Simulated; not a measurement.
```xyz
8
Lattice="6.3120 0.0000 0.0000 -3.1560 5.4664 0.0000 0.0000 0.0000 5.0797" Properties=species:S:1:pos:R:3 pbc="T T T"
Sc    4.6911    0.9358    3.8098
Sc    1.6209    0.9358    3.8098
Sc    3.1560    3.5947    3.8098
Sc   -1.5351    4.5305    1.2699
Sc    1.5351    4.5305    1.2699
Sc    0.0000    1.8716    1.2699
Al    3.1560    1.8221    1.2699
Al    0.0000    3.6443    3.8098
```

Space group P6₃/mmc; a cell that goes back to a database of computed crystals (as listed there, or changed since), not necessarily the ambient phase; spin-polarised.

Method: DFT r2SCAN, scalar-relativistic, plane waves, PAW.

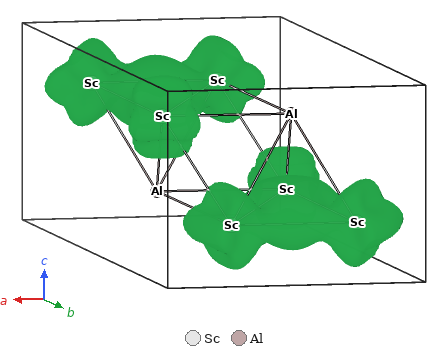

Sc₃Al. Isosurfaces of the spin density (up minus down) at +0.03 (green) and −0.03 e/Å³ (red), seen at an oblique angle. Sticks mark near contacts.

The density is the valence pseudo-density of a PAW calculation; it isn't the true density close to the nuclei.

Where is the spin, and how is it ordered?

The largest spin moments sit on Sc: +0.4 μB (×6) in one cell of 8 atoms, with smaller moments on other sites: Al (up to −0.06 μB): parallel moments on the main sites in this solution. The cell of the calculation (8 atoms) carries 3.2 μB of net spin moment. Only one sign reaches the isovalue.

Cost: the r2SCAN single point behind this (8 atoms in its input) took 62 s on 2 threads of Intel Xeon Platinum 8259CL (Skylake/Cascade Lake), with a peak memory of 1.2 GiB. Launch command: `dft run input.yaml --threads 2 --pin off --max-ram 5120MiB --backend cpu --events-out ev --progress --plain --runs-dir out`. The host was shared, so the time is rough. The program was a development build.
